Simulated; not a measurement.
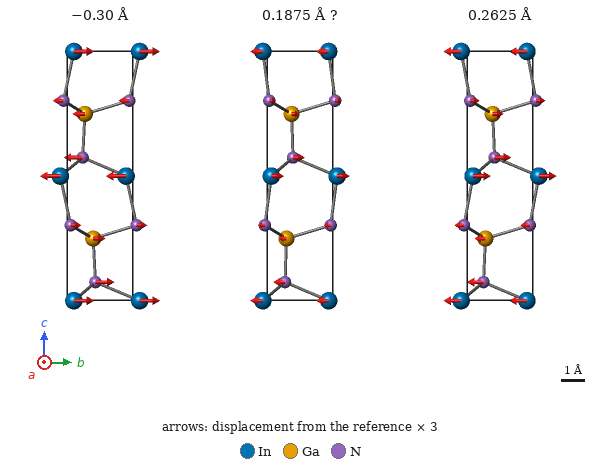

A scan of solid InGaN₂ (P3m1): a normal mode of wave vector (0, 0, 1/2) of the primitive cell, folded into a doubled cell, (one arbitrary combination within a set of 2 degenerate modes) is frozen in with the cell fixed, the amplitude being the largest displacement of an atom. The picture is a ball-and-stick view of the cell of the calculation, repeated 1 × 1 × 1 with one cell outlined, seen along the a axis. Red arrows: displacements from the reference.

Method: DFT PBEsol, scalar-relativistic, plane waves, PAW. Set-up: plane-wave cutoff 420 eV; k-point mesh 12 × 12 × 4; occupations gaussian; smearing width 0.03 eV; no spin polarisation. Energies (free energies at the smearing named) are counted from the relaxed crystal.

```json
{"largest displacement (Å)": "−0.3000", "energy change (meV/cell)": "229.0"}
{"largest displacement (Å)": "−0.1500", "energy change (meV/cell)": "56.1"}
{"largest displacement (Å)": "0.0000", "energy change (meV/cell)": "0.0"}
{"largest displacement (Å)": "0.0375", "energy change (meV/cell)": "3.5"}
{"largest displacement (Å)": "0.0750", "energy change (meV/cell)": "13.9"}
{"largest displacement (Å)": "0.1125", "energy change (meV/cell)": "31.4"}
{"largest displacement (Å)": "0.1875", "energy change (meV/cell)": "?"}
{"largest displacement (Å)": "0.2250", "energy change (meV/cell)": "127.4"}
{"largest displacement (Å)": "0.2625", "energy change (meV/cell)": "174.4"}
```

Fill in the missing row.

Answer. A straight line between the two neighbours gives 95.4 meV/cell. A cubic through the four nearest rows (0.0750, 0.1125, 0.2250, 0.2625) gives, with Lagrange weights, (−0.2000)(13.9) + (0.5000)(31.4) + (1.0000)(127.4) + (−0.3000)(174.4) = 88.0 meV/cell. The calculation gives 88.0 meV/cell, so the cubic is right to the digits shown and the straight line 7.4 meV/cell too high, as the curve bends upwards here.

The whole profile:

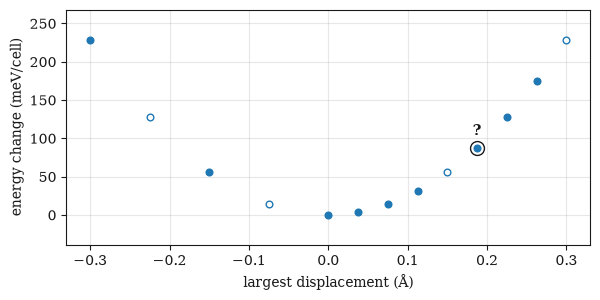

Wall times, where recorded: PBEsol single point (9 runs, 8 atoms), 22 to 41 s each; PBEsol phonon run, 4.8 min. They ran on 2 threads of Arm Neoverse V1. Launch command: `dft run input.yaml --threads 2 --pin off --max-ram 5120MiB --backend cpu --events-out ev --progress --plain --runs-dir out`. The times give a sense of scale, and aren't a controlled comparison. The hosts were shared with other jobs. The program was a development build.
